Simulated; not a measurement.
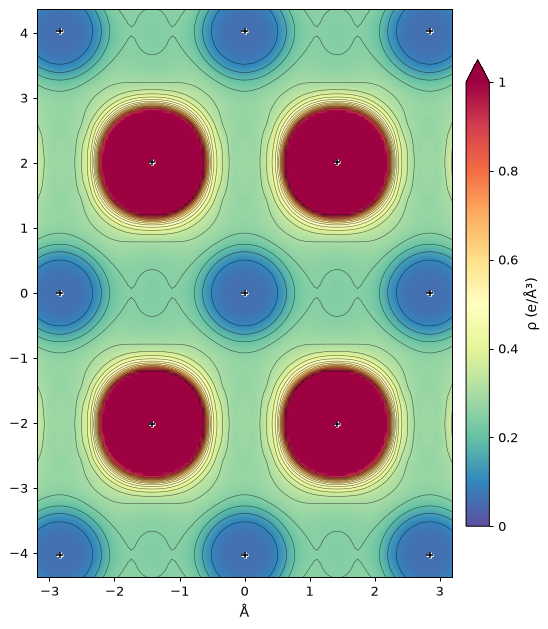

The valence electron density on a plane through atoms (crosses mark nuclei in the plane).

These are results of an electronic-structure code, DFT, r2SCAN, PAW with the program's default frozen-core files, scalar-relativistic, not measurements.

Candidates:
A. AlFe, a = 2.85 Å, b = 2.85 Å, c = 2.85 Å, α = 90.00°, β = 90.00°, γ = 90.00°. Space group Pm-3m; a cell that goes back to a database of computed crystals (as listed there, or changed since), not necessarily the ambient phase; computed without spin polarisation.
B. Ge, a = 5.18 Å, b = 5.18 Å, c = 2.81 Å, α = 90.00°, β = 90.00°, γ = 90.00°. Space group I4₁/amd; a cell that goes back to a database of computed crystals (as listed there, or changed since), not necessarily the ambient phase.

### Which candidate gave the map?

Candidate A: AlFe on the (101̄) plane of the conventional cell, which holds Al and Fe. Al–Fe (2.46 Å): ρ at the midpoint is about 0.32 e/Å³.

Run times: of two timed runs behind this (inputs of 2 atoms), the shorter took 9.6 s of wall time and the longer 31 s, on one thread (processor not recorded). The program was a development build.
